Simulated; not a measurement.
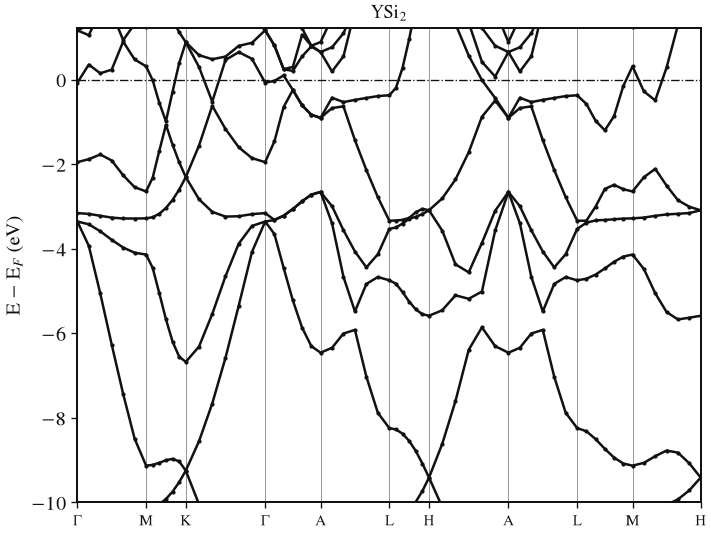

Band structure. Energies are counted from the Fermi level. The path runs straight from each named point to the next. The path has few k points, so lines between them are rough.

Question: Which Bravais lattice do the labels of the path belong to?

Answer: A hexagonal (primitive) lattice: the path Γ–M–K–Γ–A–L–H–A–L–M–H runs through the special points of its Brillouin zone.

Structure: YSi₂, space group P6/mmm, 3 atoms in the cell, a database entry, rescaled.

Level of theory: DFT with PBE, PAW plane waves, no spin polarisation, 10×10×8 k mesh, 420 eV cutoff.

Question: Metal, semiconductor or insulator?

Answer: A metal: bands cross the Fermi level along this path.

The cell is at 9 GPa in this functional.

The run behind this (3 atoms in its input) took 16 s of wall time on one thread (processor not recorded). The program was a development build.
